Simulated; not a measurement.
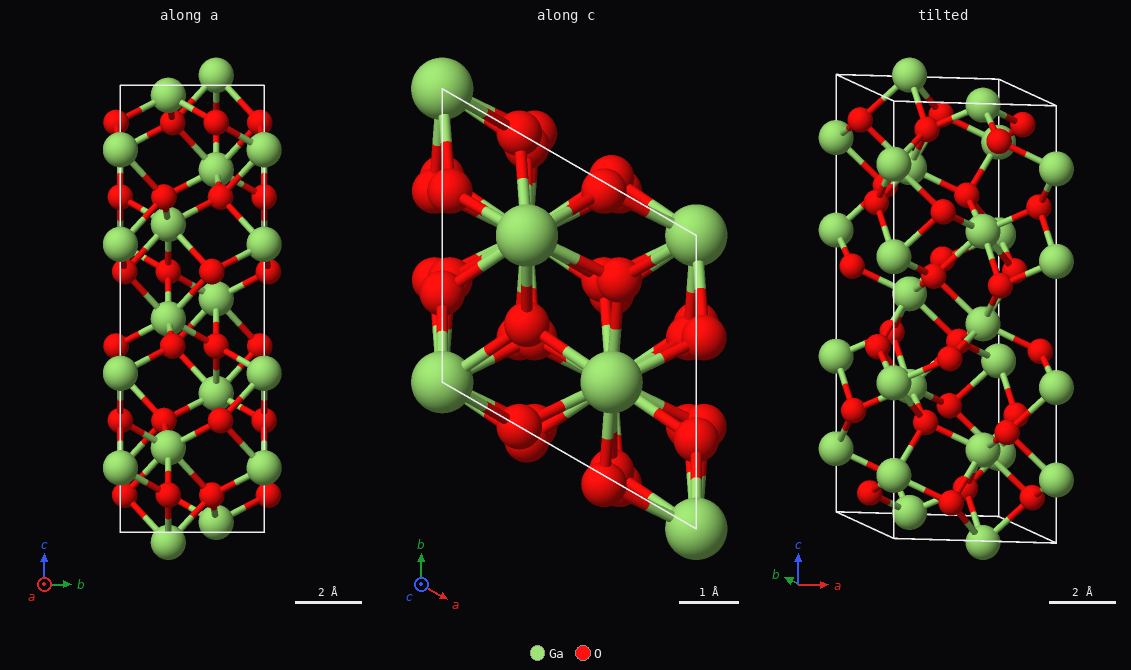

View along the a axis, along the c axis and slightly off an axis, drawn as a ball-and-stick model. The conventional unit cell is outlined; an atom on or near a face, edge or corner is repeated at each equivalent position.

Cell parameters: a = 5.057 Å, b = 5.057 Å, c = 13.625 Å, α = 90.00°, β = 90.00°, γ = 120.00°.

Connected in the drawing: Ga–O up to 2.44 Å (cut-off distances).

The composition is Ga2O3.

**Which of the Bravais lattices applies?**

Rhombohedral (trigonal R) lattice; the crystal system is trigonal.

**State the space group and its number.**

R-3c (No. 167), with Ga on 12c and O on 18e.

**Which known structure type is this?**

Corundum.

**Which atoms are bonded to O?**

Four Ga at about 2.0 to 2.1 Å.

**What is the coordination of Ga?**

Each Ga has six O in a distorted octahedral arrangement at about 2.0 to 2.1 Å.

**Is the bonded network molecular, chain-like, layered or three-dimensional?**

The bonds build a three-dimensional framework.

Starting structure: a structure as deposited in the Crystallography Open Database. Earlier steps of the study may have refined or changed the cell and positions. A calculation with the program used it as input.

Timing: the PBE single point behind this (10 atoms in its input) took 3.1 min (wall time) on one thread of Intel Xeon Platinum 8259CL (Skylake/Cascade Lake), with a peak memory of 0.69 GiB. Launch command: `dft run input.yaml --threads 1 --pin off --max-ram 2560MiB --backend cpu --events-out ev --progress --plain --runs-dir out`. The host was shared, so the time is rough. The program was a development build.
